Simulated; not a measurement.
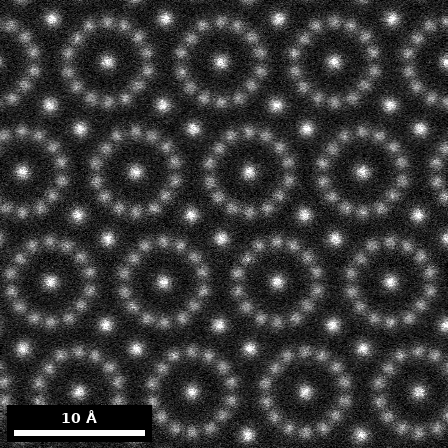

Integrated-DPC-like image of Ga. Simulated as the projected potential of neutral atoms (B = 0.5 Å²) blurred by a 0.50 Å probe, the thin-sample limit of integrated differential phase contrast. The display is stretched by a gamma of 0.8; percentages refer to the linear signal. Shot noise and a slight drift were added.

Give the net of the columns and its spacings.

The pattern repeats on a centred rectangular net of 10.7 × 13.7 Å.

What is the plane group of the image?

c2mm: perpendicular mirror lines on a centred net, with further twofold points between them.

How many columns does the smallest repeating cell hold, and how many levels of brightness?

17 columns in the primitive cell of 72.8 Å², with 2 levels of brightness (about 100, 50 % of the brightest, counted from the darkest point).

The crystal is Ga (Cmcm, No. 63) seen along [001]. Model: the end point of a relaxation with DFT PBE, scalar-relativistic, plane waves, PAW.

Cost: the PBE cell relaxation behind this (20 atoms in its input) took 19 min (wall time) on 4 threads (processor not recorded). The program was a development build.
